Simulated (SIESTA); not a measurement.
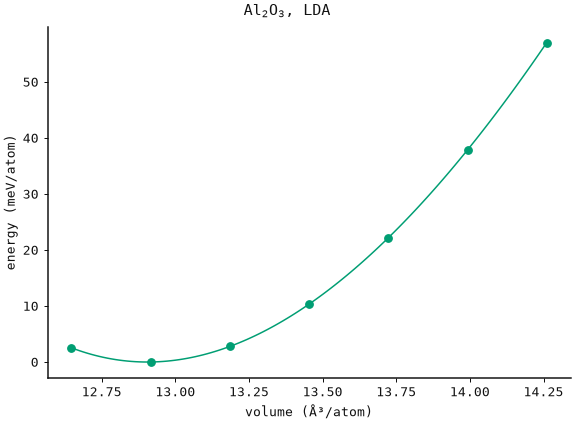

The picture above shows the energy against volume for Al₂O₃, space group P-6m2 (No. 187).

Structure:
```cif
data_structure
_symmetry_space_group_name_H-M 'P 1'
_symmetry_Int_Tables_number 1
_cell_length_a 2.8843
_cell_length_b 2.8843
_cell_length_c 9.3368
_cell_angle_alpha 90.000
_cell_angle_beta 90.000
_cell_angle_gamma 120.000
_cell_volume 67.27
loop_
_atom_site_label
_atom_site_type_symbol
_atom_site_fract_x
_atom_site_fract_y
_atom_site_fract_z
_atom_site_occupancy
Al1 Al 0.00000 0.00000 0.85001 1
Al2 Al 0.00000 0.00000 0.14999 1
O1 O 0.33333 0.66667 0.77768 1
O2 O 0.66667 0.33333 0.00000 1
O3 O 0.33333 0.66667 0.22232 1
```

How it was computed, with SIESTA 5.4.2: DFT in numerical atomic orbitals with pseudopotentials, no spin polarisation; energies at scaled volumes of the given cell, shape and fractions fixed, counted from the fit's minimum, third-order Birch-Murnaghan fit. Level: LDA.

- k mesh: 8×8×2
- occupations: Fermi–Dirac
- smearing width: 0.05 eV
- potentials: PseudoDojo 0.4 standard, converted to PSML, two zetas on semicore shells
- program settings: basis DZP, mesh cutoff 800 Ry

This calculation gives: equilibrium volume 12.90 Å³/atom and bulk modulus 152 GPa.

Now the level changes from LDA to PBEsol. Predict the effect.

The equilibrium volume rises from 12.90 to 13.31 Å³/atom (+3.2 %) and the bulk modulus falls from 152 to 144 GPa (−5.3 %).

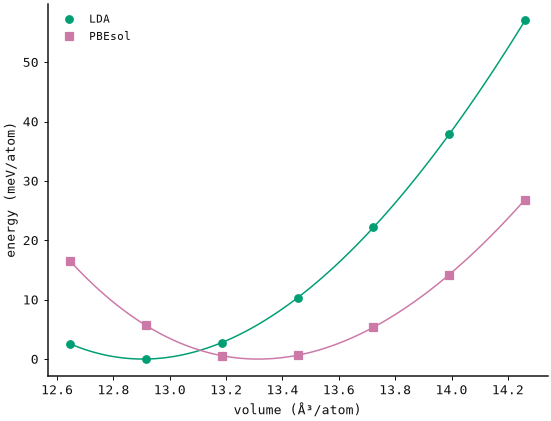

The two results together.

For both, limits of the calculation: mulliken charges of long orbitals; the atomic fractions, and in a volume scan the shape, are frozen while scaling, which makes layered, chain and framework solids too stiff.

V0 and the bulk modulus come from third-order Birch–Murnaghan fits.

Wall times with 5 atoms in the input: LDA single point (7 runs), 2.4 to 2.9 min each; PBEsol single point (7 runs), 2.4 to 2.9 min each; LDA equation of state, 18 min; PBEsol equation of state, 19 min. They ran on one thread of Arm Neoverse V1. This isn't a like-for-like benchmark. The hosts were shared with other jobs.
